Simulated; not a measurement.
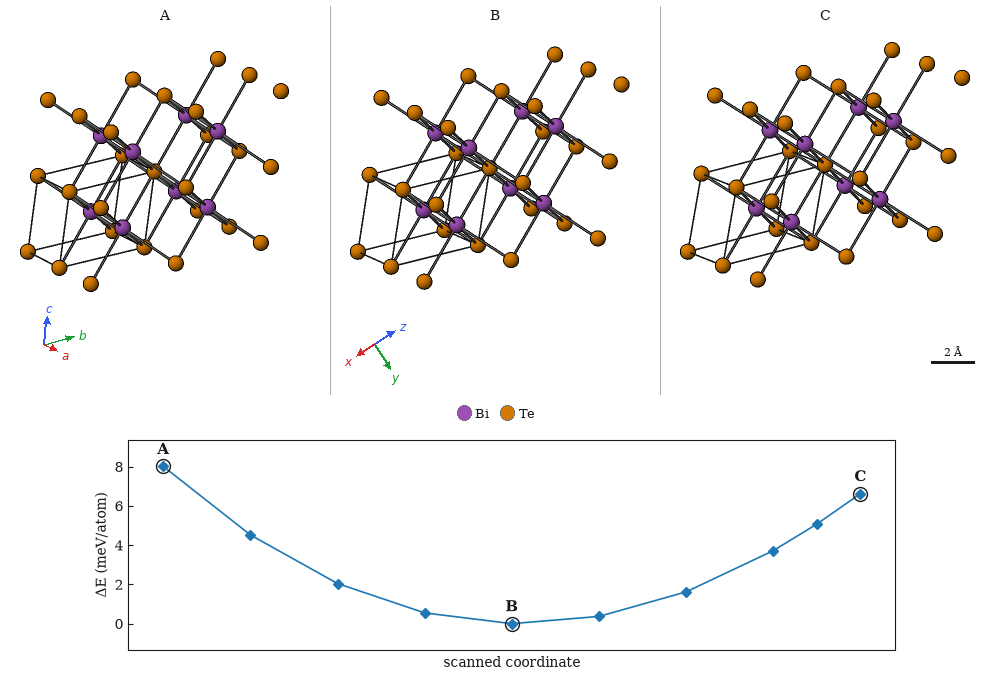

Frames of a one-coordinate scan of a crystal of BiTe (R-3m). x, y and z are the Cartesian axes of the input. Style: ball-and-stick. Shown: the cell of the calculation, repeated 2 × 2 × 2 with one cell outlined, slightly off an axis.

These are results of DFT PBEsol, scalar-relativistic, plane waves, PAW, not measurements. (plane-wave cutoff 420 eV; k-point mesh 18 × 18 × 18; occupations gaussian; smearing width 0.15 eV; no spin polarisation). Energies (free energies at the smearing named) are counted from the relaxed crystal.

**Which coordinate changes from frame to frame?**

The cell is strained along z alone, with the atoms kept at their fractional coordinates. In the frames the strain is −0.04 (A), 0.00 (B), 0.04 (C). Of the computed points the lowest is at the strain 0.00, 0.0 meV/atom. The end points stand at 8.0 meV/atom (−0.04) and 6.6 meV/atom (0.04). The curvature at zero strain, (1/V) d²E/dε², is about 46 GPa; it is C₃₃ with clamped ions. The distortion keeps the space group R-3m. At the strain −0.04 the cell of the drawing goes a 4.229 → 4.133 Å, b 4.229 → 4.133 Å, c 4.229 → 4.133 Å, α 69.1° → 71.0°, β 69.1° → 71.0°, γ 69.1° → 71.0°.

Cost: 10 of the runs behind this (PBEsol single point; inputs of 2 atoms) needed 17 to 26 s of wall time each (median 19 s), on one thread of Intel Xeon 6975P-C (Granite Rapids). Launch command: `dft run input.yaml --threads 1 --pin off --max-ram 2560MiB --backend cpu --events-out ev --progress --plain --runs-dir out`. The hosts were shared, so the times are rough. The program was a development build.
